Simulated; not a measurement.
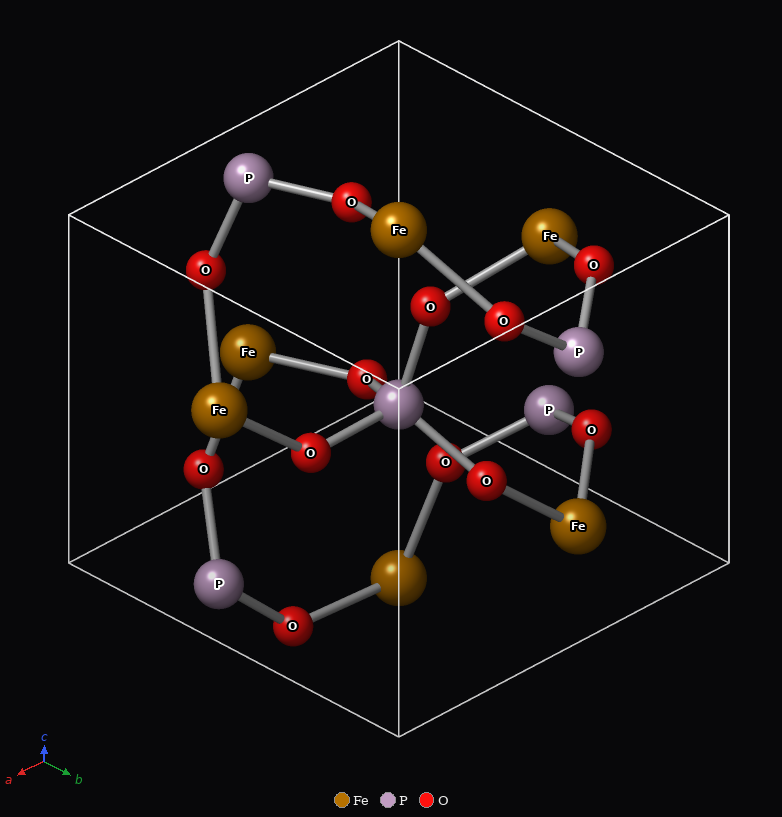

Ball-and-stick model, viewed along [111]. One conventional unit cell is framed, with atoms on its boundary repeated.

Edges and angles: a = 5.021 Å, b = 5.021 Å, c = 11.229 Å, α = 90.00°, β = 90.00°, γ = 120.00°.

The composition is FePO4.

Q: How many neighbours does P have, and of what kind?

A: Four O in a tetrahedral arrangement at about 1.5 Å.

Q: How far does the bonding extend?

A: The bonds build a three-dimensional framework.

Provenance: a measured structure from the Crystallography Open Database. Earlier steps of the study may have refined or changed the cell and positions. The program was used for an electronic-structure calculation on it.

At this level of theory the cell isn't at rest (compressed, at 6 GPa), so its distances can differ from those at equilibrium, the more so the softer the solid.

Time and hardware: the run behind this (18 atoms in its input) needed 38 s of wall time on 4 threads of Intel Xeon Platinum 8259CL (Skylake/Cascade Lake), with a peak memory of 1.1 GiB. The host was shared, so the time is rough. The program was a development build.
